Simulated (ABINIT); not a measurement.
Positron calculation, with input and output: TaS$_{2}$ (part 2 of 2)

TaS$_{2}$ (3 atoms in the cell); Kohn-Sham DFT of a periodic cell, PBE, JTH PAW PBE v2.0, no spin polarisation (ABINIT 10.8.3); cutoff 435.38 eV, 6×6×4 k-mesh, fermi-dirac of 0.05 eV. The structure derives from an entry of the Crystallography Open Database.

Geometry of the input (Å; fractional positions):
```
3.3500  0.0000  0.0000
-1.6750  2.9012  0.0000
0.0000  0.0000  5.8600
Ta 0.0000  0.0000  0.0000
S  0.6667  0.3333  0.7500
S  0.3333  0.6667  0.2500
```

Output, continued:
```
 cartesian forces (eV/Angstrom) at end:
    1     -0.00000000000000    -0.00000000000000    -0.00000000000000
    2     -0.00000000000000    -0.00000000000000    -1.14411065318499
    3     -0.00000000000000    -0.00000000000000     1.14411065318499
 frms,max,avg= 5.3933893E-01 1.1441107E+00   0.000E+00  0.000E+00  0.000E+00 e/A
 length scales=  6.330582521791  6.330582521791 11.073795097820 bohr
              =  3.350000000000  3.350000000000  5.860000000000 angstroms
 Fermi (or HOMO) energy (hartree) =   0.17707   Average Vxc (hartree)=  -0.39113
 Eigenvalues (hartree) for nkpt=  24  k points:
 kpt#   1, nband= 17, wtk=  0.00694, kpt=  0.0000  0.0000  0.0000 (reduced coord)
  -2.35216   -1.11971   -1.11884   -1.11884   -0.38222   -0.30587   -0.08157    0.01904
   0.01904    0.12548    0.14590    0.14590    0.17736    0.17736    0.18625    0.32592
   0.32592
      occupation numbers for kpt#   1
   2.00000    2.00000    2.00000    2.00000    2.00000    2.00000    2.00000    2.00000
   2.00000    2.00000    2.00000    2.00000    0.92216    0.92216    0.01348    0.00000
   0.00000
 prteigrs : prtvol=0 or 1, do not print more k-points.

--- !EnergyTerms
iteration_state     : {dtset: 1, }
comment             : Components of total free energy in Hartree
kinetic             :  1.49868115702351E+01
hartree             :  2.06901712534249E+01
xc                  : -1.56145943680961E+01
Ewald energy        : -5.53521930584921E+01
psp_core            :  5.42351859032488E+00
local_psp           : -3.78672237344656E+01
PAW spherical_terms : -1.19917334102453E+01
internal            : -7.97252431573142E+01
'-kT*entropy'       : -8.33882583854107E-04
total_energy        : -7.97260770398981E+01
total_energy_eV     : -2.16945707620950E+03
...

--- !EnergyTermsDC
iteration_state     : {dtset: 1, }
comment             : '"Double-counting" decomposition of free energy'
band_energy         : -1.22721832840426E+01
Ewald energy        : -5.53521930584921E+01
psp_core            :  5.42351859032488E+00
xc_dc               : -2.46219366275468E+01
PAW spherical_terms :  7.09755013500431E+00
internal            : -7.97252442447523E+01
'-kT*entropy'       : -8.33882583854107E-04
total_energy_dc     : -7.97260781273362E+01
total_energy_dc_eV  : -2.16945710580020E+03
...

--- !EnergyTermsWithPAWCore
iteration_state     : {dtset: 1, }
comment             : 'Components of total free energy, including PAW core contributions'
Total energy        : -1.64034168870967E+04
Total energy DC     : -1.64034168881842E+04
Total energy (eV)   : -4.46359712668636E+05
Total energy DC (eV): -4.46359712698227E+05
...

 Cartesian components of stress tensor (hartree/bohr^3)
  sigma(1 1)= -2.66668119E-04  sigma(3 2)=  0.00000000E+00
  sigma(2 2)= -2.66668120E-04  sigma(3 1)=  0.00000000E+00
  sigma(3 3)= -3.72091913E-04  sigma(2 1)=  0.00000000E+00

-Cartesian components of stress tensor (GPa)         [Pressure=  8.8795E+00 GPa]
- sigma(1 1)= -7.84564693E+00  sigma(3 2)=  0.00000000E+00
- sigma(2 2)= -7.84564695E+00  sigma(3 1)=  0.00000000E+00
- sigma(3 3)= -1.09473220E+01  sigma(2 1)=  0.00000000E+00

================================================================================
== DATASET  2 ==================================================================

--- !DatasetInfo
iteration_state: {dtset: 2, }
dimensions: {natom: 3, nkpt: 1, mband: 1, nsppol: 1, nspinor: 1, nspden: 1, mpw: 580, }
cutoff_energies: {ecut:  16.0, pawecutdg:  32.0, }
electrons: {nelect:   1.00000000E+00, charge:   0.00000000E+00, occopt:   2.00000000E+00, tsmear:   1.00000000E-02, }
meta: {optdriver: 0, ionmov: 0, optcell: 0, iscf: 17, paral_kgb: 0, }
...

 mkfilename : getden/=0, take file _DEN from output of DATASET   1.

 Exchange-correlation functional for the present dataset will be:
  GGA: Perdew-Burke-Ernzerhof functional - ixc=11
  J.P.Perdew, K.Burke, M.Ernzerhof, PRL 77, 3865 (1996)

 Real(R)+Recip(G) space primitive vectors, cartesian coordinates (Bohr,Bohr^-1):
 R(1)=  6.3305825  0.0000000  0.0000000  G(1)=  0.1579633  0.0912002  0.0000000
 R(2)= -3.1652913  5.4824453  0.0000000  G(2)=  0.0000000  0.1824004  0.0000000
 R(3)=  0.0000000  0.0000000 11.0737951  G(3)=  0.0000000  0.0000000  0.0903033
 Unit cell volume ucvol=  3.8433901E+02 bohr^3
 Angles (23,13,12)=  9.00000000E+01  9.00000000E+01  1.20000000E+02 degrees

 Coarse grid specifications (used for wave-functions):

 getcut: wavevector=  0.0000  0.0000  0.0000  ngfft=  24  24  40
         ecut(hartree)=     16.000   => boxcut(ratio)=   2.00603

 Fine grid specifications (used for densities):

 getcut: wavevector=  0.0000  0.0000  0.0000  ngfft=  36  36  60
         ecut(hartree)=     32.000   => boxcut(ratio)=   2.12772

--- Pseudopotential description ------------------------------------------------
- pspini: atom type   1  psp file is ./Ta.GGA_PBE-JTH.xml
 Pseudopotential format is: paw10
 basis_size (lnmax)=  6 (lmn_size= 18), orbitals=   0   0   1   1   2   2
 Spheres core radius: rc_sph= 2.41973345
 Shapefunction is SIN type: shapef(r)=[sin(pi*r/rshp)/(pi*r/rshp)]**2
 Radius for shape functions =  2.11065461
 Compensation charge density is not taken into account in XC energy/potential

- pspini: atom type   2  psp file is ./S.GGA_PBE-JTH.xml
 Pseudopotential format is: paw10
 basis_size (lnmax)=  4 (lmn_size=  8), orbitals=   0   0   1   1
 Spheres core radius: rc_sph= 1.90380259
 Shapefunction is SIN type: shapef(r)=[sin(pi*r/rshp)/(pi*r/rshp)]**2
 Radius for shape functions =  1.40128485
 Compensation charge density is not taken into account in XC energy/potential

--------------------------------------------------------------------------------

================================================================================

--- !BeginCycle
iteration_state: {dtset: 2, }
solver: {iscf: 17, nstep: 80, nline: 4, wfoptalg: 10, }
tolerances: {toldfe: 1.00E-09, }
...

     iter   Etot(hartree)      deltaE(h)  residm     nres2
 ETOT  1  -79.492459966187    -7.949E+01 4.251E+00 2.813E-01
 ETOT  2  -79.797775628681    -3.053E-01 2.890E+00 1.810E-01
 ETOT  3  -79.861025545714    -6.325E-02 6.254E-01 1.229E-01
 ETOT  4  -79.894885348177    -3.386E-02 2.035E-01 4.488E-02
 ETOT  5  -79.906737327238    -1.185E-02 9.990E-02 1.151E-02
 ETOT  6  -79.914867851620    -8.131E-03 1.218E-01 1.851E-02
 ETOT  7  -79.918062359842    -3.195E-03 2.517E-02 2.012E-02
 ETOT  8  -79.921707441577    -3.645E-03 4.739E-02 6.183E-02
 ETOT  9  -79.927454342876    -5.747E-03 7.142E-02 3.392E-02
 ETOT 10  -79.943135518048    -1.568E-02 1.445E-01 1.296E-01
 ETOT 11  -79.978075765237    -3.494E-02 3.757E-01 1.689E-01
 ETOT 12  -80.032701937618    -5.463E-02 6.329E-01 6.242E-01
 ETOT 13  -80.085340006750    -5.264E-02 1.059E+00 6.794E-01
 ETOT 14  -80.117152351021    -3.181E-02 6.444E-01 9.567E-01
 ETOT 15  -80.131735221145    -1.458E-02 1.007E-01 9.260E-01
 ETOT 16  -80.138574747424    -6.840E-03 1.435E-01 9.832E-01
 ETOT 17  -80.141824665463    -3.250E-03 2.542E-02 1.027E+00
 ETOT 18  -80.143412849767    -1.588E-03 4.331E-02 1.374E+00
 ETOT 19  -80.144211887751    -7.990E-04 7.335E-03 1.810E+00
 ETOT 20  -80.144615059571    -4.032E-04 1.082E-02 1.687E+00
 ETOT 21  -80.144846345684    -2.313E-04 1.881E-03 1.430E+00
 ETOT 22  -80.144922294879    -7.595E-05 2.771E-03 4.005E-01
 ETOT 23  -80.144958325723    -3.603E-05 4.840E-04 1.063E-01
 ETOT 24  -80.144808300964     1.500E-04 7.836E-04 7.612E-03
 ETOT 25  -80.144906407638    -9.811E-05 1.324E-04 2.817E-04
 ETOT 26  -80.145033886112    -1.275E-04 6.748E-05 2.826E-04
 ETOT 27  -80.145034003760    -1.176E-07 5.043E-07 5.792E-06
 ETOT 28  -80.145033853278     1.505E-07 5.925E-07 3.255E-07
 ETOT 29  -80.145034032100    -1.788E-07 1.926E-08 9.251E-08
 ETOT 30  -80.145034032574    -4.734E-10 2.764E-08 3.731E-09
 ETOT 31  -80.145034033374    -8.007E-10 2.195E-09 6.965E-10

 At SCF step   31, etot is converged :
  for the second time, diff in etot=  8.007E-10 < toldfe=  1.000E-09

--- !ResultsGS
iteration_state: {dtset: 2, }
comment   : Summary of ground state results
lattice_vectors:
- [  6.3305825,   0.0000000,   0.0000000, ]
- [ -3.1652913,   5.4824453,   0.0000000, ]
- [  0.0000000,   0.0000000,  11.0737951, ]
lattice_lengths: [   6.33058,    6.33058,   11.07380, ]
lattice_angles: [ 90.000,  90.000, 120.000, ] # degrees, (23, 13, 12)
lattice_volume:   3.8433901E+02
convergence: {deltae: -8.007E-10, res2:  6.965E-10, residm:  2.195E-09, diffor:  0.000E+00, }
etotal    :  -8.01450340E+01
entropy   :   0.00000000E+00
fermie    :  -4.18955369E-01
cartesian_stress_tensor: null
pressure_GPa: null
xred      :
- [  0.0000E+00,   0.0000E+00,   0.0000E+00, Ta]
- [  6.6667E-01,   3.3333E-01,   7.5000E-01,  S]
- [  3.3333E-01,   6.6667E-01,   2.5000E-01,  S]
cartesian_forces: null
force_length_stats: {min: null, max: null, mean: null, }
...

 Integrated electronic density in atomic spheres:
 ------------------------------------------------
 Atom  Sphere_radius  Integrated_density
    1        2.41973          0.01009780
    2        1.90380          0.01626508
    3        1.90380          0.01626508

--------------------------------------------------------------------------------
 Results for electron-positron annihilation:

 # Zero-positron density limit of Arponen and Pajanne fitted by Sterne & Kaiser
   + GGA corrections
   Ref.: P.A. Sterne and J.H. Kaiser, Phys. Rev. B 43, 13892 (1991)
         B. Barbiellini, M.J. Puska, T. Torsti and R.M. Nieminen, Phys. Rev. B 51, 7341 (1995)
 # Enhancement factor of Sterne & Kaiser
   Ref.: P.A. Sterne and J.H. Kaiser, Phys. Rev. B 43, 13892 (1991)

 Positron lifetime                         (ps)   =  2.45895419E+02
 Positron lifetime with IPM for core elec. (ps)   =  2.46738377E+02
 Annihilation rate                         (ns-1) =  4.06676953E+00
 Annihilation rate with IPM for core elec. (ns-1) =  4.05287582E+00

 Annihilation rate core/valence decomposition:
   Core    contribution to ann.rate          (ns-1) =  9.87304231E-02
   Valence contribution to ann.rate          (ns-1) =  3.96803911E+00
   Core    contribution to ann.rate with IPM (ns-1) =  8.04194952E-02
   Valence contribution to ann.rate with IPM (ns-1) =  3.97245632E+00

 Annihilation rate PAW decomposition:
   Plane-wave contribution to ann.rate          (ns-1) =  4.10074671E+00
   Plane-wave valence contribution to ann.rate  (ns-1) =  4.03396606E+00
   On-site core contribution to ann.rate        (ns-1) =  3.19497757E-02
   On-site valence contribution to ann.rate     (ns-1) = -6.59269520E-02
   Plane-wave contribution to ann.rate with IPM (ns-1) =  4.08288210E+00
   Plane-wave core contrb. to ann.rate with IPM (ns-1) =  3.59565906E-02

      (*) IPM=Independent particle Model

================================================================================

 ----iterations are completed or convergence reached----

 Mean square residual over all n,k,spin=   21.954E-10; max=  21.954E-10
 reduced coordinates (array xred) for    3 atoms
       0.000000000000      0.000000000000      0.000000000000
       0.666666666667      0.333333333333      0.750000000000
       0.333333333333      0.666666666667      0.250000000000
 rms dE/dt=  0.0000E+00; max dE/dt=  0.0000E+00; dE/dt below (all hartree)
    1       0.000000000000      0.000000000000      0.000000000000
    2       0.000000000000      0.000000000000      0.000000000000
    3       0.000000000000      0.000000000000      0.000000000000

 cartesian coordinates (angstrom) at end:
    1      0.00000000000000     0.00000000000000     0.00000000000000
    2      1.67500000000000     0.96706170091000     4.39500000000000
    3     -0.00000000000000     1.93412340182000     1.46500000000000
 length scales=  6.330582521791  6.330582521791 11.073795097820 bohr
              =  3.350000000000  3.350000000000  5.860000000000 angstroms
 Fermi (or HOMO) energy (hartree) =  -0.41896   Average Vxc (hartree)=  -0.30834
 Eigenvalues (hartree) for nkpt=   1  k points:
 kpt#   1, nband=  1, wtk=  1.00000, kpt=  0.0000  0.0000  0.0000 (reduced coord)
  -0.41896

--- !EnergyTerms
iteration_state     : {dtset: 2, }
comment             : Components of total free energy in Hartree
kinetic             :  8.33645436985414E-02
local_psp           : -1.77908463100108E+00
PAW spherical_terms :  2.47361920576785E-02
positronic          : -1.67098389524486E+00
electronic          : -7.97260781273362E+01
electron_positron_interaction:  1.25204323396567E+00
total_energy        : -8.01450187886153E+01
total_energy_eV     : -2.18085706194842E+03
...

--- !EnergyTermsDC
iteration_state     : {dtset: 2, }
comment             : '"Double-counting" decomposition of free energy'
band_energy         : -4.18955368906334E-01
PAW spherical_terms :  0.00000000000000E+00
electron_positron_dc: -1.25204377109758E+00
positronic          : -1.67099914000392E+00
electronic          : -7.97260781273362E+01
electron_positron_interaction:  1.25204323396567E+00
total_energy_dc     : -8.01450340333744E+01
total_energy_dc_eV  : -2.18085747677944E+03
...

== END DATASET(S) ==============================================================
================================================================================

 -outvars: echo values of variables after computation  --------
            acell      6.3305825218E+00  6.3305825218E+00  1.1073795098E+01 Bohr
           etotal1    -7.9726078127E+01
           etotal2    -8.0145034033E+01
            fcart1    -0.0000000000E+00 -0.0000000000E+00 -0.0000000000E+00
                      -0.0000000000E+00 -0.0000000000E+00 -2.2249409807E-02
                      -0.0000000000E+00 -0.0000000000E+00  2.2249409807E-02
            fcart2     9.9999999999E+99  9.9999999999E+99  9.9999999999E+99
                       9.9999999999E+99  9.9999999999E+99  9.9999999999E+99
                       9.9999999999E+99  9.9999999999E+99  9.9999999999E+99
            rprim      1.0000000000E+00  0.0000000000E+00  0.0000000000E+00
                      -5.0000000000E-01  8.6602540380E-01  0.0000000000E+00
                       0.0000000000E+00  0.0000000000E+00  1.0000000000E+00
           strten1    -2.6666811911E-04 -2.6666811961E-04 -3.7209191325E-04
                       0.0000000000E+00  0.0000000000E+00  0.0000000000E+00
           strten2     9.9999999999E+99  9.9999999999E+99  9.9999999999E+99
                       9.9999999999E+99  9.9999999999E+99  9.9999999999E+99
           xangst      0.0000000000E+00  0.0000000000E+00  0.0000000000E+00
                       1.6750000000E+00  9.6706170091E-01  4.3950000000E+00
                      -3.2693021784E-17  1.9341234018E+00  1.4650000000E+00
             xred      0.0000000000E+00  0.0000000000E+00  0.0000000000E+00
                       6.6666666667E-01  3.3333333333E-01  7.5000000000E-01
                       3.3333333333E-01  6.6666666667E-01  2.5000000000E-01
 Calculation completed.
```

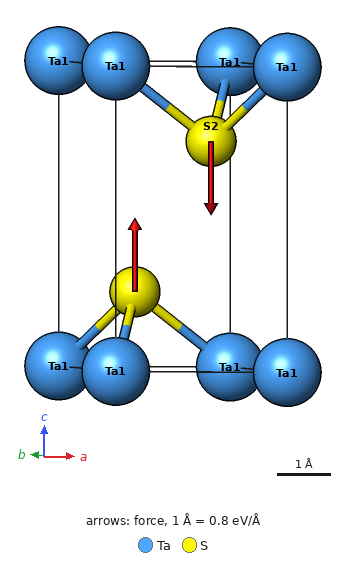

*Forces on the atoms as red arrows (ball-and-stick view of the cell of the calculation, seen at an oblique angle; atoms are numbered from 1 in the order of the input).*

The largest act on S2, S3 (1.14 eV/Å). The geometry is not a stationary point of this energy.

Key numbers:

- outcome: converged
- space group (tolerance 0.01 Å): P-3m1 (164)
- electrons treated: 25
- free energy: −2169.4571 eV
- positron lifetime (one of the program's estimates): 245.9 ps
- Fermi energy: 4.818 eV
- gap on the k-point mesh: none (metallic)
- pressure: 8.88 GPa
- largest force (length of the vector): 1.144 eV/Å
- hardware: 1 thread of Arm Neoverse V1, 24 GiB of memory available, shared host

Remarks:

Points of doubt noted for this run: cutoff too low for stress; PAW basis incomplete for positron. Spin–orbit coupling is left out, which matters for Ta. The cell holds an odd number of electrons but the run has no spin polarisation, so it comes out as a metal. The cell is under a pressure of 8.9 GPa at this level, so it is not at its equilibrium volume.
